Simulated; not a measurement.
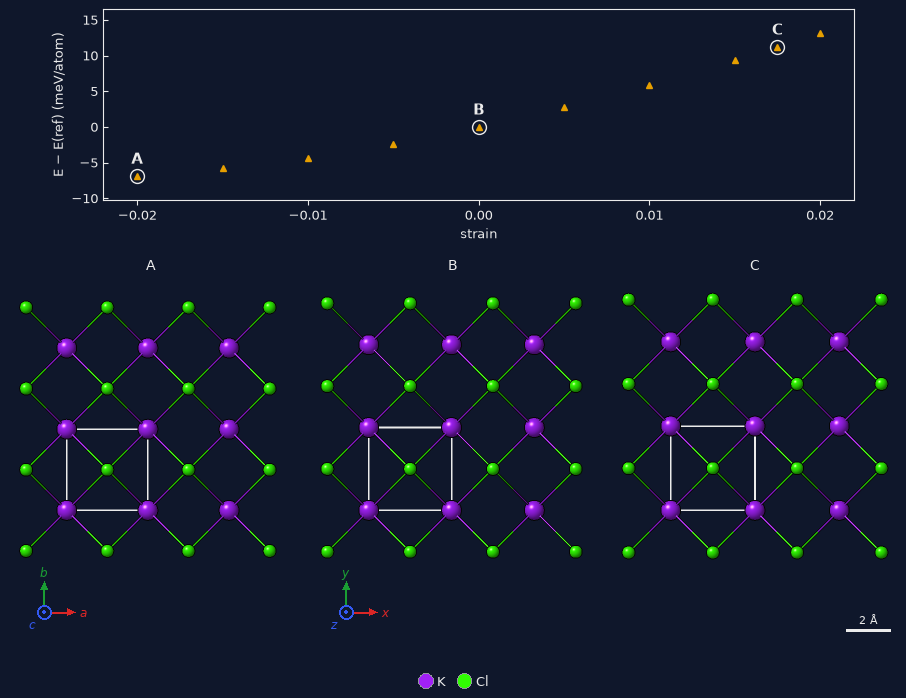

Energy scan for a crystal of KCl (Pm-3m), in which the cell is strained equally along x and y, with the atoms kept at their fractional coordinates. x, y and z are the Cartesian axes of the input. The lettered frames are marked on the plot. Style: ball-and-stick. Shown: the cell of the calculation, repeated 2 × 2 × 2 with one cell outlined, along the c axis.

Level of theory: DFT PBEsol, scalar-relativistic, plane waves, PAW. Set-up: plane-wave cutoff 420 eV; k-point mesh 6 × 6 × 6; occupations gaussian; smearing width 0.05 eV; no spin polarisation. Energies (free energies at the smearing named) are counted from the cell as listed in its source, which wasn't relaxed.

### Read off the main features of the energy profile.

The lowest computed point lies at the strain −0.02 (−6.9 meV/atom). The energy is still falling at the end of the range, so the minimum along this coordinate lies there or beyond. At the ends of the scan the energy is −6.9 meV/atom (−0.02) and 13.2 meV/atom (0.02). The unrelaxed reference is under a pressure of −1.4 GPa, which tilts the curve. The distortion takes the space group from Pm-3m to P4/mmm. At the strain −0.02 the cell of the drawing goes a 3.839 → 3.762 Å, b 3.839 → 3.762 Å.

Run times: 10 of the runs behind this (PBEsol single point; inputs of 2 atoms) needed 0.74 to 1.3 s of wall time each (median 1.2 s), on one thread (processor not recorded). The program was a development build.
